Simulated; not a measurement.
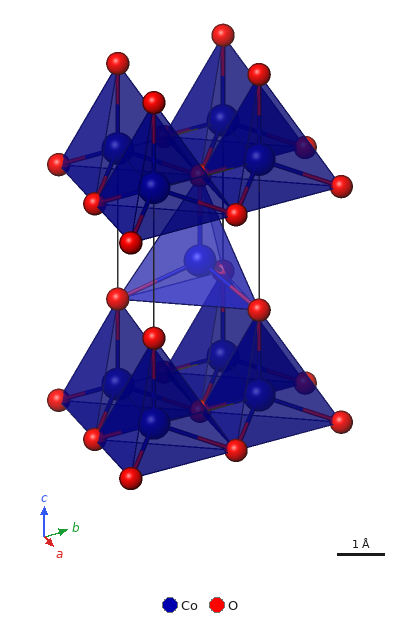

The structure as given in the input (polyhedral view of the cell of the calculation, seen slightly off an axis; polyhedra are completed across the faces of the cell).

# Band-structure calculation of CoO

- system: CoO (P6₃mc, 4 atoms in the cell)
- method: DFT PBE, scalar-relativistic, plane waves, PAW, spin-polarised

The structure derives from a Materials Project entry. Figures and captions count atoms from 1; the log counts them from 0 in places.

**Output**
```
Warning: checkpoint.read: spin seed differs: saved dc0be0b7cb57…, current 9fe6ee5a87ea…; the loaded state replaces the seed-built initial guess (but the starting_ns of a DFT+U solve that opens without the state's occupation matrices), so the run may converge into the producing seed's basin, or, where the symmetry group that follows from this deck's starting moments and starting_ns does not hold the saved magnetisation, lose that magnetisation at its first build. Where atoms have moved since the state was saved, this difference can also decide whether moments are moved with them. A self-consistent run of this deck without the state starts from its starting moments and, under a DFT+U term, its starting_ns
scf.n_extra_bands = 10 over 23 filled bands (N_el = 46.0): the run solves 33 bands
Engine: dft, x86_64-unknown-linux-gnu
Pseudopotentials: kind: paw
Pseudopotential: Co, paw, valence charge 17, recommended cutoff 420 eV (normal), Co.paw
Pseudopotential: O, paw, valence charge 6, recommended cutoff 420 eV (normal), O.paw
Functional definition: PBE
  parameter kappa = 0.804
  parameter beta = 0.06672455060314922
  exchange = pbe_x(kappa = kappa, mu = beta*pi^2/3)
  correlation = pbe_c(beta = beta)
Crystal: 4 atoms, lattice volume = 45.948 Å³
Basis set: ecut = 420 eV, 893 PW (Γ), exchange–correlation on 48×48×72 points (8 copies of the dense FFT grid, shifted against one another)
Bands: 33, of which v1, the nominal top of the filled ones, is band 23 counted from 1 (22 counted from 0)
Symmetry: 6 space group operations
Space group: P3m1 (ITA 156), of the structure as read, at distance tolerance 3.6e-5 Å
Magnetic group: BNS 186.206 (UNI 1436), of the structure as read, at distance tolerance 3.6e-5 Å
k-points: 131 of 1152 (time reversal used)
Non-local potential: Co, projectors of the file, l = 0: 3, l = 1: 2, l = 2: 3, l = 3: 1
Non-local potential: O, projectors of the file, l = 0: 2, l = 1: 2, l = 2: 1
PAW form: soft (Blöchl's): semilocal exchange-correlation on the pseudo side does not see the compensation charge
PAW one-centre angular grid: Co, 590 points (default); XC on 64 Gauss nodes
PAW one-centre angular grid: O, 110 points (default); XC on 64 Gauss nodes
Initial density: read from a saved state, or passed on in memory by an earlier SCF of this step, an earlier step, the calling program or the single point that the run made first
Stability of the state it starts from, as read at its close in the collinear treatment: not read negative (Ritz values of 1 − χ₀K, real part plus size of imaginary part, from 1.0 to 1.7, by its mixing steps under the symmetry group of the SCF that read it); its run was given moments
Starting moments: Σ|m| = 4.98 μB on 4 of 4 sites; this step starts from the density that it was given
Initial wavefunctions: pseudopotential atomic-orbital guess
Functional: x = pbe(κ = 0.804, μ = 0.2195149727645171), c = pbe(β = 0.06672455060314922)
iter 1 solved again at ethr=7.61e-8 eV; its pass at ethr=3.10e-3 eV (dr2=3.50e-5 eV) is discarded
SCF iter   1: F=—  HF=-11384.905761 eV  |F-HF|=—  |Δ(HF+E_count)|=         —  Δρ=4.44e-7 (↑4.44e-7 ↓4.43e-7)  dr2=1.66e-10  dr2_m=1.14e-11  M=0.000 μB ∫|m|=5.078 μB  β_m=0.30  ethr=7.61e-8  ⟨swp⟩=3.1  Hψ=58122  notcnv=0
eigensolver tolerance schedule: the retry pair's looser diagonalisation over-reported the residual by 210744.18 of it (diagonalisation noise at an unbounded share of the residual, at the tolerance the schedule requests for it); recorded, not acted on — ethr = c·dr2/N_el stays at c = 1.0e-1
preconditioner: auto → Resta (q_TF=auto, 2.729 Å⁻¹)  ε∞=6.8  [insulator: Δε(μ)=0.147 eV  Ē_g=12.488 eV  σ=0.010 eV  W_gap=1.00  n_scr=22 (ndim 8)  ℏωp=30.0 eV  f_vac=0.041  D(μ)=0.00/eV (n_scr^D=0)  ε∞_Penn≈6.8]
spin=Collinear: Resta preconditioning applied to the charge; magnetization (m = ρ↑ − ρ↓) channel mixes plain (no charge-response kernel on spin).
SCF iter   2: F=-11384.905761 eV  HF=-11384.905761 eV  |F-HF|=4.55e-11  |Δ(HF+E_count)|=   7.68e-8  Δρ=2.32e-7 (↑2.32e-7 ↓2.30e-7)  dr2=5.92e-11  dr2_m=2.97e-12  M=0.000 μB ∫|m|=5.078 μB  ethr=1.00e-12  ⟨swp⟩=8.4  Hψ=49031  notcnv=0
SCF 1 converged in 2 iterations: F = -11384.905761 eV  dr2 = 5.92e-11
  greatest PAW one-centre occupation: 1.003 electrons in one spin orbital (limit 2), on the Co atom at site 1 (counted from 0), in its partial waves of l = 1
NSCF: frozen V_eff on 129 k-points
NSCF: frozen V_eff on 394 k-points
SCF converged after 2 iterations
Magnetization: 0.0000 μB (23.0000 up, 23.0000 down)
Absolute magnetization: 5.0778 μB (∫|ρ↑−ρ↓|, with the PAW one-centre terms)
Spin contamination: 2.5805 ħ² per cell (⟨S²⟩ above its minimum at these occupations)
Per-site moments (μB) at R_I (Å): [(-2.112584849319362, 0.7869311734565813), (2.1125855805746894, 0.7869316062675901), (0.1564920559770926, 0.7869311734565813), (-0.15649219011879129, 0.7869316062675901)]
Free energy (F): -11384.905761 eV
Harris-Foulkes:  -11384.905761 eV  (|F-HF|=4.55e-11)
Internal energy: -11384.905761 eV  (E = F + TS)
E sigma→0 (E₀):  -11384.905761 eV
Fermi energy:    11.249093 eV
--- Per-component energies (eV) ---
  E_band       = -734.968019
  E_kinetic    = 1238.875546
  E_local      = -7775.670005  (includes V_loc(G=0)·N_el)
  E_nonlocal   = 1025.983205
  E_hartree    = 3211.020550
  E_xc         = -457.607956
  E_vxc        = -587.985953  (∫ρ·V_xc dr)
  E_paw        = -3353.830800  (= ΣΔE_a)
  E_vpaw       = -1058.217239  (= ΣTr[D̂ρ^β])
  E_aug_tail   = 0.005181  (compensation charges beyond the density's cutoff)
  E_ewald      = -5273.681483
  E_smearing   = -0.000000  (= −TS)
  E_closure    = 0.000000  (closes the sum)
  Σ components = -11384.905761   (vs F -11384.905761, Δ=0.00e0)
--- Forces (eV/Å), atoms counted from 1 ---
  atom   1  Co     0.00000000     0.00000000     0.00035684
  atom   2  Co     0.00000000    -0.00000000     0.00036095
  atom   3  O     -0.00000000    -0.00000000    -0.00036482
  atom   4  O      0.00000000     0.00000000    -0.00038210
  max |Σ_I F_I| component: 2.91e-5 eV/Å
--- Stress (GPa, compression-positive) ---
       -0.005906      -0.000000       0.000000
        0.000000      -0.005906      -0.000000
        0.000000      -0.000000       0.007948
  P = ⅓ Tr σ = -0.0013 GPa (-0.013 kbar)
--- Band table (eV; the first three rows and the last of 262) ---
  k-point 0 ↑: bands = ["-85.3404", "-82.6076", "-48.8610", "-48.5117", "-48.5117", "-46.0839", "-45.8937", "-45.8937", "-8.7918", "-8.0980", "4.1179", "5.2032", "5.3412", "5.3412", "6.3074", "6.3074", "9.0470", "9.0470", "9.4245", "10.1574", "10.1574", "11.1247", "11.1247", "11.3870", "12.9435", "13.3190", "13.3190", "16.8305", "18.3574", "24.9042", "25.1644", "25.1644", "26.3570"]
  k-point 1 ↑: bands = ["-85.3404", "-82.6076", "-48.8611", "-48.5117", "-48.5117", "-46.0839", "-45.8937", "-45.8937", "-8.7702", "-8.1211", "4.1284", "5.1408", "5.3424", "5.3424", "6.2980", "6.2980", "9.0601", "9.0601", "9.4720", "10.1641", "10.1641", "11.1302", "11.1302", "11.5163", "12.9603", "13.2999", "13.2999", "16.4352", "18.7414", "24.4102", "25.1514", "25.1514", "26.2401"]
  k-point 2 ↑: bands = ["-85.3403", "-82.6075", "-48.8610", "-48.5117", "-48.5117", "-46.0839", "-45.8936", "-45.8936", "-8.7104", "-8.1844", "4.1674", "4.9812", "5.3456", "5.3456", "6.2756", "6.2756", "9.0923", "9.0923", "9.5984", "10.1784", "10.1784", "11.1463", "11.1463", "11.8110", "13.0627", "13.2527", "13.2527", "15.6899", "19.4709", "23.3836", "25.1335", "25.1335", "25.9745"]
  k-point 130 ↓: bands = ["-85.3391", "-82.6062", "-48.8589", "-48.5249", "-48.5226", "-46.0814", "-45.9092", "-45.9062", "-8.1011", "-7.8184", "4.6618", "4.7791", "4.8614", "5.2495", "5.9655", "6.2688", "8.2669", "9.0282", "9.5231", "9.7719", "9.8501", "10.6128", "10.7309", "11.3988", "12.1414", "12.4264", "18.2070", "19.0257", "19.2769", "19.4340", "20.2847", "21.0443", "25.9257"]
--- Löwdin populations: 4 sites ---
  site symbol       q [e]    m [muB]
     0     Co     15.9560    -2.2752
     1     Co     15.9560     2.2752
     2      O      6.9018     0.2228
     3      O      6.9018    -0.2228
  spilling = 0.006182 (of n_electrons = 46.000000)
--- Bader charges: 4 sites ---
  site symbol  charge [e]  shift [e]    m [muB]
     0     Co      1.1474     0.0017    -2.3387
     1     Co      1.1474     0.0017     2.3387
     2      O     -1.1474     0.0017     0.1739
     3      O     -1.1474     0.0017    -0.1739
  estimated error of the sums over rays = 2.0e-4 e
```

**File bader_charges.tsv**
```
# site	symbol	x_ang	y_ang	z_ang	partial_charge_e	electrons	volume_ang3	relative_density_drop	shared_charge_e	partial_wave_shift_e	spin_moment_mub
# quadrature_error_electrons = 2.0e-4
0	Co	0.0000	0.0000	0.0377	1.14739	25.85261	11.15	-	1.14739	0.00173	-2.33871
1	Co	0.0000	1.8287	2.6820	1.14738	25.85262	11.15	-	1.14738	0.00173	2.33871
2	O	0.0000	0.0000	1.9455	-1.14738	9.14738	11.83	-	-1.14738	0.00173	0.17387
3	O	0.0000	1.8287	4.5897	-1.14739	9.14739	11.83	-	-1.14739	0.00173	-0.17387
```

**File populations.tsv**
```
# site	symbol	l	j	q_up	q_dn
# orbitals = lowdin
# n_electrons = 46.000000
# spilling = 0.006182
0	Co	0_3S	-	0.996555	0.996314
0	Co	0_4S	-	0.230346	0.238479
0	Co	1_3P	-	2.998049	2.998831
0	Co	2_3D	-	2.615430	4.881982
1	Co	0_3S	-	0.996314	0.996555
1	Co	0_4S	-	0.238479	0.230346
1	Co	1_3P	-	2.998831	2.998049
1	Co	2_3D	-	4.881982	2.615430
2	O	0_2S	-	0.920120	0.899232
2	O	1_2P	-	2.642191	2.440280
3	O	0_2S	-	0.899232	0.920120
3	O	1_2P	-	2.440280	2.642191
```

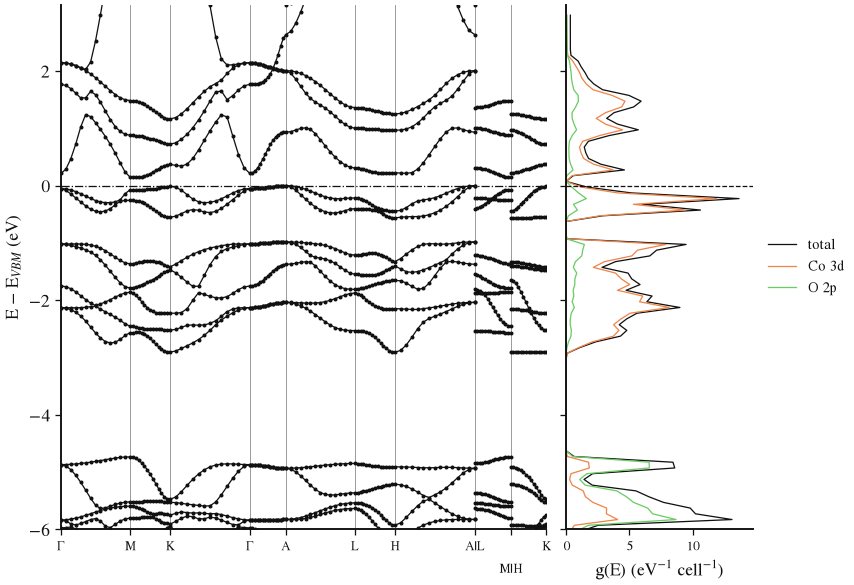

Band structure along Γ–M–K–Γ–A–L–H–A|L–M|H–K and density of states (projected on Löwdin-orthogonalised atomic shells), with energies from the valence-band top. There is a gap of 0.15 eV on this path, indirect, from A to M.

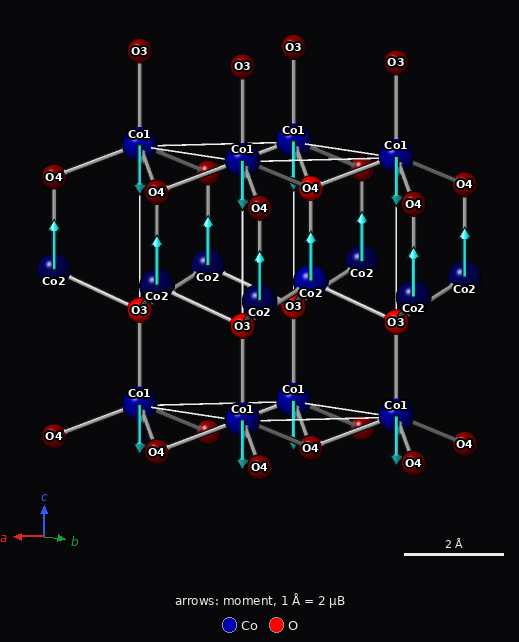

Magnetic moments of the sites as teal arrows (ball-and-stick view of the cell of the calculation, seen at an oblique angle; neighbours outside the cell are drawn fainter; atoms are numbered from 1 in the order of the input); small moments hardly show. The run is collinear, so the axis drawn is arbitrary. Site moments: Co2 (2.11 μB); Co1 (−2.11 μB); O4 (−0.16 μB); O3 (0.16 μB). They are counted near the atoms and needn't add up to the moment of the cell.

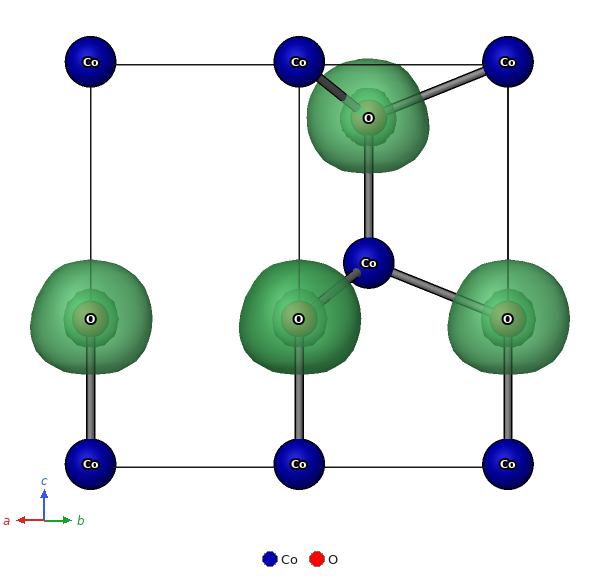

Isosurface of the ELF at 0.7 (green), seen along [110]. Core shells and regions of very low density are left out. Sticks mark near contacts. The outline is the cell set on symmetry axes of the magnetic structure. Profiles from the grid: Co–O (1.91 Å): the ELF is about 0.20 at the midpoint. Co–O (1.97 Å): the ELF is about 0.20 at the midpoint. In a PAW calculation such maps are meaningful between the atoms, not at the nuclei.

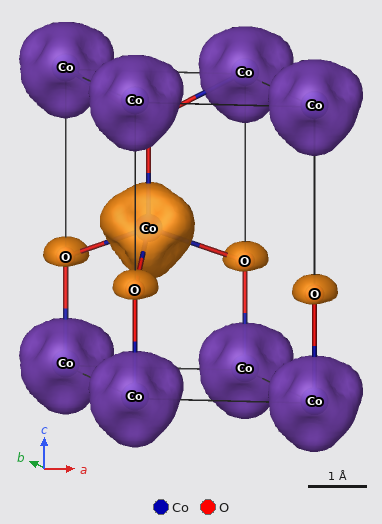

Isosurfaces of the spin density at +0.2 (orange) and −0.2 e/Å³ (purple), seen slightly off an axis. Sticks mark near contacts. The outline is the cell set on symmetry axes of the magnetic structure. The cell of the calculation (4 atoms) carries 0.0 μB net.

This output came from the following input.

**Input file**
```yaml
crystal:
  lattice:
    - [3.1673863586, 0.0, 0.0]
    - [-1.5836931793, 2.7430370502, 0.0]
    - [0.0, 0.0, 5.288502063]
  atoms:
    - { symbol: Co, position: [0.0, 0.0, 0.0071360796], spin: -2.32 }
    - { symbol: Co, position: [0.3333333333, 0.6666666667, 0.5071361012], spin: 2.32 }
    - { symbol: O, position: [0.0, 0.0, 0.3678642996], spin: 0.17 }
    - { symbol: O, position: [0.3333333333, 0.6666666667, 0.8678645196], spin: -0.17 }
basis:
  ecutwfc: 420
kpoints:
  mp_grid: { grid: [12, 12, 8] }
  band_path:
    path:
      - [[0.0, 0.0, 0.0], [0.5, 0.0, 0.0], [0.33333333, 0.33333333, 0.0], [0.0, 0.0, 0.0], [0.0, 0.0, 0.5], [0.5, 0.0, 0.5], [0.33333333, 0.33333333, 0.5], [0.0, 0.0, 0.5]]
      - [[0.5, 0.0, 0.5], [0.5, 0.0, 0.0]]
      - [[0.33333333, 0.33333333, 0.5], [0.33333333, 0.33333333, 0.0]]
    npoints: 14
hamiltonian:
  xc: pbe
scf:
  occupations: { method: gaussian, width: 0.01 }
  n_extra_bands: 10
output:
  forces: true
  stress: true
  eigenvalues: true
  populations: true
  dos: { projected: true, de: 0.02, nscf_kmesh: { grid: [18, 18, 12] } }
  bader: true
  write_density: true
  write_potential: true
  elf: true
  volumetric_format: npy
magnetization:
  spin_polarized: true
checkpoint:
  read: start.run
  write: ck
  compress: false
  write_wavefunctions: false
  write_every: 100000
```

Launched with:
```bash
dft run input.yaml --threads 1 --pin off --max-ram 2560MiB --backend cpu --events-out ev --progress --plain --runs-dir out
```

**Key numbers**

```csv
quantity,value
outcome,converged
space group (tolerance 0.01 Å),P6₃mc (186)
electrons treated,46
free energy,−11384.9058 eV
Fermi energy,11.249 eV
gap on the k-point mesh,0.15 eV
gap on the band path,0.15 eV
net moment of the cell,0.00 μB
integrated absolute moment,5.08 μB
pressure,0.00 GPa
largest force (length of the vector),under 0.001 eV/Å
hardware,"1 thread of Intel Xeon @ 2.70GHz, 189 GiB of memory available, shared host"
wall time,3.5 min
peak memory,0.76 GiB
```

The program warns: no lower state was ruled out. Semilocal DFT without U tends to delocalise the d electrons of such compounds and to underestimate the gap. Gaps of Fe, Co and Ni magnets come out somewhat low on these PAW datasets.
